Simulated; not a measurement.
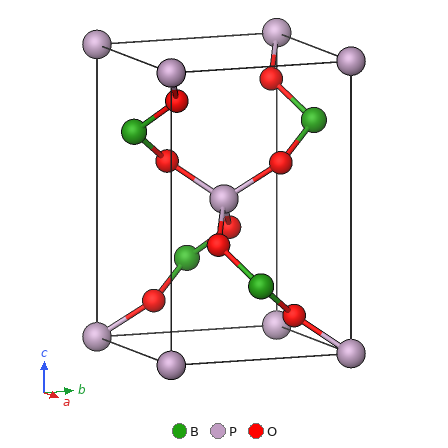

System: BPO₄, space group I-4 (No. 82). The picture shows the conventional cell.

Starting cell:
```yaml
crystal:
  lattice:
    - [-2.18931, 2.18931, 3.33333]
    - [2.18931, -2.18931, 3.33333]
    - [2.18931, 2.18931, -3.33333]
  atoms:
    - { symbol: B, position: [0.75000, 0.25000, 0.50000] }
    - { symbol: P, position: [0.00000, 0.00000, 0.00000] }
    - { symbol: O, position: [0.38626, 0.26472, 0.39702] }
    - { symbol: O, position: [0.73528, 0.13230, 0.12154] }
    - { symbol: O, position: [0.86770, 0.98923, 0.60298] }
    - { symbol: O, position: [0.01077, 0.61374, 0.87846] }
```

Method: optical phonons of an insulator on the approach to the zone centre along x, y and z with the field of polar modes, imaginary frequencies are negative; plane waves with PAW datasets. Level: PBEsol, no spin polarisation.

wave cutoff 420 eV; k mesh 8×8×8; occupations fixed; pressure 0 GPa.

What does the calculation give for the polar optical modes, transverse and longitudinal, for each direction of approach to the zone centre?

Along x the polar lines lie at 512.1, 575.0, 591.7, 630.2, 906.3, 917.5, 962.0, 1028.4, 1050.2, 1247.9 cm⁻¹; along y the polar lines lie at 512.1, 575.0, 591.7, 630.2, 906.3, 917.5, 962.0, 1028.4, 1050.2, 1247.9 cm⁻¹; along z the polar lines lie at 553.8, 591.7, 596.6, 917.5, 940.0, 1050.2, 1238.1 cm⁻¹ (lines above 2 % of the strongest).

```json
{"at": "x", "frequency (cm⁻¹)": "225.0", "degeneracy": "1", "dipole strength ((D/Å)²/amu)": "0.191"}
{"at": "x", "frequency (cm⁻¹)": "227.9", "degeneracy": "1", "dipole strength ((D/Å)²/amu)": "0.057"}
{"at": "x", "frequency (cm⁻¹)": "435.8", "degeneracy": "1", "dipole strength ((D/Å)²/amu)": "0"}
{"at": "x", "frequency (cm⁻¹)": "463.4", "degeneracy": "1", "dipole strength ((D/Å)²/amu)": "0"}
{"at": "x", "frequency (cm⁻¹)": "512.1", "degeneracy": "1", "dipole strength ((D/Å)²/amu)": "8.61"}
{"at": "x", "frequency (cm⁻¹)": "575.0", "degeneracy": "1", "dipole strength ((D/Å)²/amu)": "1.32"}
{"at": "x", "frequency (cm⁻¹)": "591.7", "degeneracy": "1", "dipole strength ((D/Å)²/amu)": "6.94"}
{"at": "x", "frequency (cm⁻¹)": "630.2", "degeneracy": "1", "dipole strength ((D/Å)²/amu)": "1.91"}
{"at": "x", "frequency (cm⁻¹)": "906.3", "degeneracy": "1", "dipole strength ((D/Å)²/amu)": "13"}
{"at": "x", "frequency (cm⁻¹)": "917.5", "degeneracy": "1", "dipole strength ((D/Å)²/amu)": "16.3"}
{"at": "x", "frequency (cm⁻¹)": "962.0", "degeneracy": "1", "dipole strength ((D/Å)²/amu)": "2.02"}
{"at": "x", "frequency (cm⁻¹)": "1028.4", "degeneracy": "1", "dipole strength ((D/Å)²/amu)": "25.5"}
{"at": "x", "frequency (cm⁻¹)": "1050.2", "degeneracy": "1", "dipole strength ((D/Å)²/amu)": "22.9"}
{"at": "x", "frequency (cm⁻¹)": "1098.5", "degeneracy": "1", "dipole strength ((D/Å)²/amu)": "0"}
{"at": "x", "frequency (cm⁻¹)": "1247.9", "degeneracy": "1", "dipole strength ((D/Å)²/amu)": "42.4"}
{"at": "y", "frequency (cm⁻¹)": "225.0", "degeneracy": "1", "dipole strength ((D/Å)²/amu)": "0.191"}
{"at": "y", "frequency (cm⁻¹)": "227.9", "degeneracy": "1", "dipole strength ((D/Å)²/amu)": "0.057"}
{"at": "y", "frequency (cm⁻¹)": "435.8", "degeneracy": "1", "dipole strength ((D/Å)²/amu)": "0"}
{"at": "y", "frequency (cm⁻¹)": "463.4", "degeneracy": "1", "dipole strength ((D/Å)²/amu)": "0"}
{"at": "y", "frequency (cm⁻¹)": "512.1", "degeneracy": "1", "dipole strength ((D/Å)²/amu)": "8.61"}
{"at": "y", "frequency (cm⁻¹)": "575.0", "degeneracy": "1", "dipole strength ((D/Å)²/amu)": "1.32"}
{"at": "y", "frequency (cm⁻¹)": "591.7", "degeneracy": "1", "dipole strength ((D/Å)²/amu)": "6.94"}
{"at": "y", "frequency (cm⁻¹)": "630.2", "degeneracy": "1", "dipole strength ((D/Å)²/amu)": "1.91"}
{"at": "y", "frequency (cm⁻¹)": "906.3", "degeneracy": "1", "dipole strength ((D/Å)²/amu)": "13"}
{"at": "y", "frequency (cm⁻¹)": "917.5", "degeneracy": "1", "dipole strength ((D/Å)²/amu)": "16.3"}
{"at": "y", "frequency (cm⁻¹)": "962.0", "degeneracy": "1", "dipole strength ((D/Å)²/amu)": "2.02"}
{"at": "y", "frequency (cm⁻¹)": "1028.4", "degeneracy": "1", "dipole strength ((D/Å)²/amu)": "25.5"}
{"at": "y", "frequency (cm⁻¹)": "1050.2", "degeneracy": "1", "dipole strength ((D/Å)²/amu)": "22.9"}
{"at": "y", "frequency (cm⁻¹)": "1098.5", "degeneracy": "1", "dipole strength ((D/Å)²/amu)": "0"}
{"at": "y", "frequency (cm⁻¹)": "1247.9", "degeneracy": "1", "dipole strength ((D/Å)²/amu)": "42.4"}
{"at": "z", "frequency (cm⁻¹)": "225.0", "degeneracy": "2", "dipole strength ((D/Å)²/amu)": "0.382"}
{"at": "z", "frequency (cm⁻¹)": "435.8", "degeneracy": "1", "dipole strength ((D/Å)²/amu)": "0"}
{"at": "z", "frequency (cm⁻¹)": "463.4", "degeneracy": "1", "dipole strength ((D/Å)²/amu)": "0"}
{"at": "z", "frequency (cm⁻¹)": "553.8", "degeneracy": "1", "dipole strength ((D/Å)²/amu)": "0.941"}
{"at": "z", "frequency (cm⁻¹)": "591.7", "degeneracy": "2", "dipole strength ((D/Å)²/amu)": "13.9"}
{"at": "z", "frequency (cm⁻¹)": "596.6", "degeneracy": "1", "dipole strength ((D/Å)²/amu)": "2.02"}
{"at": "z", "frequency (cm⁻¹)": "917.5", "degeneracy": "2", "dipole strength ((D/Å)²/amu)": "32.7"}
{"at": "z", "frequency (cm⁻¹)": "940.0", "degeneracy": "1", "dipole strength ((D/Å)²/amu)": "1.5"}
{"at": "z", "frequency (cm⁻¹)": "1050.2", "degeneracy": "2", "dipole strength ((D/Å)²/amu)": "45.8"}
{"at": "z", "frequency (cm⁻¹)": "1098.5", "degeneracy": "1", "dipole strength ((D/Å)²/amu)": "0"}
{"at": "z", "frequency (cm⁻¹)": "1238.1", "degeneracy": "1", "dipole strength ((D/Å)²/amu)": "43.9"}
```

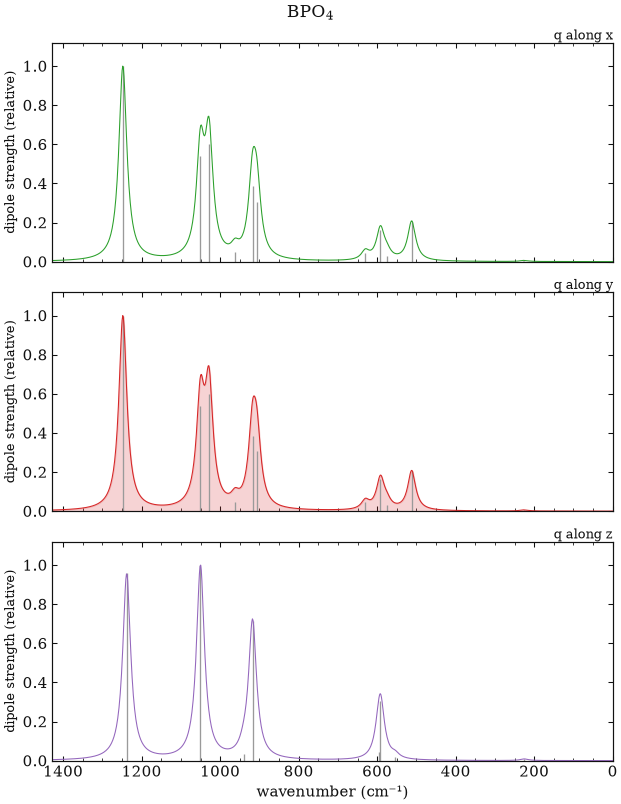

Lines are broadened by Lorentzians of 24 cm⁻¹ full width; each panel is scaled to its strongest line.

The PBEsol phonon run behind this took 3.7 min of wall time on 2 threads of Arm Neoverse V2, with a peak memory of 1.5 GiB. Command: `dft run input.yaml --threads 2 --pin off --max-ram 7168MiB --backend cpu --events-out ev --progress --plain --runs-dir out`. The host was shared with other jobs. The program was a development build.
